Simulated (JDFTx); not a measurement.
# ZrS3 (P2_1/m) in JDFTx: reference runs

Aim: a first look at ZrS3 with PBEsol, on the cell as given.

Program: JDFTx 1.7.0 (patched build). These are calculated values, not measurements. Logs are shortened: lines on timing, memory, paths and dates and some standing lists are left out, and cuts for length are marked. The log counts tension as positive stress, the text compression.

## (1) The crystal as given

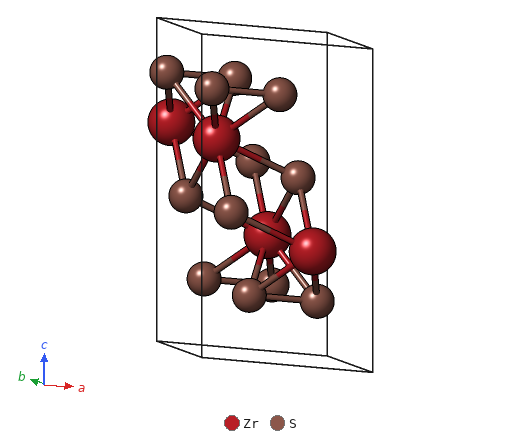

The structure, seen slightly off an axis (zirconium red, sulfur brown).

The cell comes from a database or a generator and needn't be the stable form of this composition.

## (2) Single point, PBEsol

File ZrS3.in:

```
lattice \
    9.7859170174     0.0000000000    -2.2454059516 \
    0.0000000000     6.9005705173     0.0000000000 \
    0.0000000000     0.0000000000    17.2358446454
coords-type Lattice
ion Zr     0.7152415500     0.2500000000     0.3482132700 1
ion Zr     0.2847584500     0.7500000000     0.6517867300 1
ion S      0.4766156600     0.7500000000     0.1761873800 1
ion S      0.5233843400     0.2500000000     0.8238126200 1
ion S      0.7621364200     0.7500000000     0.5527937500 1
ion S      0.2378635800     0.2500000000     0.4472062500 1
ion S      0.1257356200     0.2500000000     0.8240944100 1
ion S      0.8742643800     0.7500000000     0.1759055900 1

ion-species pseudo/Zr.upf
ion-species pseudo/S.upf
elec-cutoff 33 264
elec-ex-corr gga-PBEsol
kpoint-folding 5 7 3
elec-smearing Fermi 0.0018374661
elec-n-bands 39
electronic-SCF nIterations 100 energyDiffThreshold 1e-09
electronic-minimize nIterations 30 energyDiffThreshold 1e-7
converge-empty-states yes
forces-output-coords Cartesian

dump-name run.$VAR
dump End Ecomponents EigStats BandEigs Kpoints Forces Stress
```

Potentials or basis: PseudoDojo-SR-PBEsol-0.4.1-standard with smoothed tails.

The run is started by

```console
$ jdftx -c 1 -i ZrS3.in -o ZrS3.out
```

Standard output:

```text
*************** JDFTx 1.7.0 (patched build) ***************

Input parsed successfully to the following command list (including defaults):
[... the input with its defaults ...]

---------- Setting up symmetries ----------

Found 4 point-group symmetries of the bravais lattice
Found 4 space-group symmetries with basis
Applied RMS atom displacement 0 bohrs to make symmetries exact.

---------- Initializing the Grid ----------
R =
[      9.78592            0     -2.24541  ]
[            0      6.90057            0  ]
[            0            0      17.2358  ]
unit cell volume = 1163.91
G =
[   0.642064         -0  0.0836451  ]
[          0   0.910531         -0  ]
[          0          0   0.364542  ]
Minimum fftbox size, Smin = [  72  52  128  ]
Chosen fftbox size, S = [  72  54  128  ]

---------- Initializing tighter grid for wavefunction operations ----------
R =
[      9.78592            0     -2.24541  ]
[            0      6.90057            0  ]
[            0            0      17.2358  ]
unit cell volume = 1163.91
G =
[   0.642064         -0  0.0836451  ]
[          0   0.910531         -0  ]
[          0          0   0.364542  ]
Minimum fftbox size, Smin = [  52  36  92  ]
Chosen fftbox size, S = [  54  36  96  ]

---------- Exchange Correlation functional ----------
Initalized PBEsol GGA exchange.
Initalized PBEsol GGA correlation.

---------- Setting up pseudopotentials ----------
Width of ionic core gaussian charges (only for fluid interactions / plotting) set to 0

Reading pseudopotential file 'pseudo/Zr.upf':
  'Zr' pseudopotential, 'PBESOL' functional
  Generated using ONCVPSP code by D. R. Hamann
  12 valence electrons, 4 orbitals, 6 projectors, 1001 radial grid points, with lMax = 2
    4S    l: 0   occupation:  2.0   eigenvalue: -2.001217
    4P    l: 1   occupation:  6.0   eigenvalue: -1.191752
    4D    l: 2   occupation:  2.0   eigenvalue: -0.132729
    5S    l: 0   occupation:  2.0   eigenvalue: -0.164081
  Core radius for overlap checks: 1.48 bohrs.

Reading pseudopotential file 'pseudo/S.upf':
  'S' pseudopotential, 'PBESOL' functional
  Generated using ONCVPSP code by D. R. Hamann
  6 valence electrons, 2 orbitals, 6 projectors, 1001 radial grid points, with lMax = 2
    3S    l: 0   occupation:  2.0   eigenvalue: -0.631879
    3P    l: 1   occupation:  4.0   eigenvalue: -0.256451
  Core radius for overlap checks: 1.58 bohrs.

Initialized 2 species with 8 total atoms.

Folded 1 k-points by 5x7x3 to 105 k-points.

---------- Setting up k-points, bands, fillings ----------
Reduced to 32 k-points under symmetry.
Computing the number of bands and number of electrons
Calculating initial fillings.
nElectrons:  60.000000   nBands: 39   nStates: 32

----- Setting up reduced wavefunction bases (one per k-point) -----
average nbasis = 10539.419 , ideal nbasis = 10538.626

---------- Setting up ewald sum ----------
Optimum gaussian width for ewald sums = 2.967345 bohr.
Real space sum over 819 unit cells with max indices [  4  6  3  ]
Reciprocal space sum over 3003 terms with max indices [  6  5  10  ]

---------- Allocating electronic variables ----------
Initializing wave functions:  linear combination of atomic orbitals
Zr pseudo-atom occupations:   s ( 2 2 )  p ( 6 )  d ( 2 )
S pseudo-atom occupations:   s ( 2 )  p ( 4 )
	FillingsUpdate:  mu: +0.262415956  nElectrons: 60.000000
LCAOMinimize: Iter:   0  F: -156.2312157484053330  |grad|_K:  3.134e-03  alpha:  1.000e+00
	FillingsUpdate:  mu: +0.278828616  nElectrons: 60.000000
LCAOMinimize: Iter:   1  F: -156.2992589813557629  |grad|_K:  1.849e-03  alpha:  1.307e-01  linmin: -4.595e-01  cgtest:  8.971e-01
LCAOMinimize: Encountered beta<0, resetting CG.
[... 16 lines of inner loops ...]
LCAOMinimize: Iter:   9  F: -156.3377497608593103  |grad|_K:  2.234e-06  alpha:  3.666e-01  linmin:  2.662e-04  cgtest:  4.624e-03
	FillingsUpdate:  mu: +0.283106199  nElectrons: 60.000000
LCAOMinimize: Iter:  10  F: -156.3377498055150738  |grad|_K:  6.064e-07  alpha:  2.762e-01  linmin: -3.160e-05  cgtest:  9.282e-04
LCAOMinimize: Converged (|Delta F|<1.000000e-06 for 2 iters).

-------- Electronic minimization -----------
Will mix electronic density at each iteration.
	FillingsUpdate:  mu: +0.283106200  nElectrons: 60.000000
	FillingsUpdate:  mu: +0.269285012  nElectrons: 60.000000
SCF: Cycle:  0   F: -156.507894627144424   dF: -1.701e-01   |Residual|: 2.454e-01   |deigs|: 1.284e-02
	FillingsUpdate:  mu: +0.272251562  nElectrons: 60.000000
SCF: Cycle:  1   F: -156.660390929101510   dF: -1.525e-01   |Residual|: 1.089e-01   |deigs|: 1.113e-02
	FillingsUpdate:  mu: +0.273902652  nElectrons: 60.000000
SCF: Cycle:  2   F: -156.696317979706521   dF: -3.593e-02   |Residual|: 3.042e-02   |deigs|: 6.365e-03
	FillingsUpdate:  mu: +0.274373214  nElectrons: 60.000000
SCF: Cycle:  3   F: -156.698633385877372   dF: -2.315e-03   |Residual|: 1.848e-02   |deigs|: 1.001e-03
	FillingsUpdate:  mu: +0.275401377  nElectrons: 60.000000
SCF: Cycle:  4   F: -156.699544974443739   dF: -9.116e-04   |Residual|: 6.852e-03   |deigs|: 1.272e-03
	FillingsUpdate:  mu: +0.275803993  nElectrons: 60.000000
SCF: Cycle:  5   F: -156.699741110167224   dF: -1.961e-04   |Residual|: 3.580e-03   |deigs|: 5.273e-04
	FillingsUpdate:  mu: +0.276114631  nElectrons: 60.000000
SCF: Cycle:  6   F: -156.699764360786190   dF: -2.325e-05   |Residual|: 8.087e-04   |deigs|: 3.217e-04
	FillingsUpdate:  mu: +0.276177505  nElectrons: 60.000000
SCF: Cycle:  7   F: -156.699769429326864   dF: -5.069e-06   |Residual|: 7.893e-04   |deigs|: 8.237e-05
	FillingsUpdate:  mu: +0.276204324  nElectrons: 60.000000
SCF: Cycle:  8   F: -156.699771355057266   dF: -1.926e-06   |Residual|: 1.352e-04   |deigs|: 4.693e-05
	FillingsUpdate:  mu: +0.276192887  nElectrons: 60.000000
SCF: Cycle:  9   F: -156.699771848570094   dF: -4.935e-07   |Residual|: 1.775e-04   |deigs|: 1.176e-05
	FillingsUpdate:  mu: +0.276189322  nElectrons: 60.000000
SCF: Cycle: 10   F: -156.699772080366500   dF: -2.318e-07   |Residual|: 1.008e-04   |deigs|: 6.082e-06
	FillingsUpdate:  mu: +0.276181815  nElectrons: 60.000000
SCF: Cycle: 11   F: -156.699772238966091   dF: -1.586e-07   |Residual|: 5.524e-05   |deigs|: 8.860e-06
	FillingsUpdate:  mu: +0.276179557  nElectrons: 60.000000
SCF: Cycle: 12   F: -156.699772301393438   dF: -6.243e-08   |Residual|: 3.652e-05   |deigs|: 6.212e-06
	FillingsUpdate:  mu: +0.276178077  nElectrons: 60.000000
SCF: Cycle: 13   F: -156.699772340500260   dF: -3.911e-08   |Residual|: 1.434e-05   |deigs|: 4.693e-06
	FillingsUpdate:  mu: +0.276176653  nElectrons: 60.000000
SCF: Cycle: 14   F: -156.699772359192565   dF: -1.869e-08   |Residual|: 7.283e-06   |deigs|: 4.414e-06
	FillingsUpdate:  mu: +0.276176400  nElectrons: 60.000000
SCF: Cycle: 15   F: -156.699772369164322   dF: -9.972e-09   |Residual|: 7.658e-06   |deigs|: 3.820e-06
	FillingsUpdate:  mu: +0.276176202  nElectrons: 60.000000
SCF: Cycle: 16   F: -156.699772374318655   dF: -5.154e-09   |Residual|: 1.039e-05   |deigs|: 3.273e-06
	FillingsUpdate:  mu: +0.276176377  nElectrons: 60.000000
SCF: Cycle: 17   F: -156.699772377122571   dF: -2.804e-09   |Residual|: 1.158e-05   |deigs|: 4.393e-06
	FillingsUpdate:  mu: +0.276176549  nElectrons: 60.000000
SCF: Cycle: 18   F: -156.699772378180057   dF: -1.057e-09   |Residual|: 1.308e-05   |deigs|: 3.177e-06
	FillingsUpdate:  mu: +0.276176445  nElectrons: 60.000000
SCF: Cycle: 19   F: -156.699772378796609   dF: -6.166e-10   |Residual|: 1.499e-05   |deigs|: 4.843e-06
	FillingsUpdate:  mu: +0.276176703  nElectrons: 60.000000
SCF: Cycle: 20   F: -156.699772378255801   dF: +5.408e-10   |Residual|: 1.837e-05   |deigs|: 4.454e-06
	FillingsUpdate:  mu: +0.276176560  nElectrons: 60.000000
SCF: Cycle: 21   F: -156.699772378499574   dF: -2.438e-10   |Residual|: 1.795e-05   |deigs|: 2.581e-06
	FillingsUpdate:  mu: +0.276176199  nElectrons: 60.000000
SCF: Cycle: 22   F: -156.699772379171293   dF: -6.717e-10   |Residual|: 1.556e-05   |deigs|: 4.228e-06
SCF: Converged (|Delta E|<1.000000e-09 for 2 iters).

Setting wave functions to eigenvectors of Hamiltonian
Converging empty states (this may take a while):
EmptyStates: None of the convergence criteria satisfied.
|deigs|: 6.212e-04

# Stress tensor in Cartesian coordinates [Eh/a0^3]:
[  6.31275e-05            0 -8.64646e-07  ]
[            0   0.00010246            0  ]
[ -8.64646e-07            0  7.56229e-05  ]

# Ionic positions in lattice coordinates:
ion Zr   0.715241550000000   0.250000000000000   0.348213270000000 1
ion Zr   0.284758450000000   0.750000000000000   0.651786730000000 1
ion S   0.476615660000000   0.750000000000000   0.176187380000000 1
ion S   0.523384340000000   0.250000000000000   0.823812620000000 1
ion S   0.762136420000000   0.750000000000000   0.552793750000000 1
ion S   0.237863580000000   0.250000000000000   0.447206250000000 1
ion S   0.125735620000000   0.250000000000000   0.824094410000000 1
ion S   0.874264380000000   0.750000000000000   0.175905590000000 1

# Forces in Cartesian coordinates:
force Zr   0.000056630656912  -0.000000000000000   0.000895792324699 1
force Zr  -0.000056630656912  -0.000000000000000  -0.000895792324699 1
force S  -0.004381413553471  -0.000000000000000   0.003213358632618 1
force S   0.004381413553471   0.000000000000000  -0.003213358632618 1
force S  -0.000005322634387   0.000000000000000   0.000091009255632 1
force S   0.000005322634387   0.000000000000000  -0.000091009255632 1
force S  -0.004363543067142   0.000000000000000  -0.003461735011329 1
force S   0.004363543067142   0.000000000000000   0.003461735011329 1

# Energy components:
   Eewald =     -110.1568657181639850
       EH =       41.5046413295761099
     Eloc =     -131.6712822561913185
      Enl =       19.7131517820483388
      Exc =      -38.8210179043513932
 Exc_core =       10.9719266455494964
       KE =       51.7596738277560036
-------------------------------------
     Etot =     -156.6997722937767890
       TS =        0.0000000853945059
-------------------------------------
        F =     -156.6997723791712929

IonicMinimize: Iter:   0  F: -156.699772379171293  |grad|_K:  2.261e-03
IonicMinimize: None of the convergence criteria satisfied after 0 iterations.

#--- Lowdin population analysis ---
# oxidation-state Zr +0.680 +0.680
# oxidation-state S -0.063 -0.063 -0.345 -0.345 -0.057 -0.057

Dumping 'run.eigStats' ...
	eMin: -1.527607 at state 0 ( [ +0.000000 +0.000000 +0.000000 ] spin 0 )
	HOMO: +0.255880 at state 8 ( [ +0.200000 +0.000000 +0.000000 ] spin 0 )
	mu  : +0.276167
	LUMO: +0.294722 at state 1 ( [ +0.000000 +0.000000 +0.333333 ] spin 0 )
	eMax: +0.438032 at state 7 ( [ +0.000000 +0.428571 +0.333333 ] spin 0 )
	HOMO-LUMO gap: +0.038841
	Optical gap  : +0.040585 at state 1 ( [ +0.000000 +0.000000 +0.333333 ] spin 0 )
WARNING: the last solve of the electrons (or of bands or displaced states from it) ended unconverged.
Done!
[note: mu as printed may lie anywhere between the filled and the empty levels]
```

Run time: 16 min. Hardware: 1 thread of AMD EPYC 7R43 (Zen 3), shared host; peak memory 1 GiB.

Results:

* Free energy: -4264.0180 eV
* Pressure: -2.4 GPa
* Largest force: 0.286 eV/Å
* Band gap on the k mesh: 1.06 eV, indirect (least direct gap 1.10 eV)
* Loewdin charges: Zr +0.68; S -0.06, -0.34 e

Forces on the atoms (eV/Å):
```
Zr   0.003  0.000  0.046
Zr  -0.003  0.000 -0.046
S   -0.225  0.000  0.165
S    0.225  0.000 -0.165
S    0.000  0.000  0.005
S    0.000  0.000 -0.005
S   -0.224  0.000 -0.178
S    0.224  0.000  0.178
```

Stress tensor (GPa, compression positive):
```
-1.86  0.00  0.03
 0.00 -3.01  0.00
 0.03  0.00 -2.22
```

Caveat: the atomic charges don't sum to the cell's charge; the empty levels aren't tightly converged; an odd mesh through Γ misses points on the zone boundary, where band edges often lie; this functional lacks dispersion, which binds the layers, so the pressure and a relaxed spacing across them are unreliable.
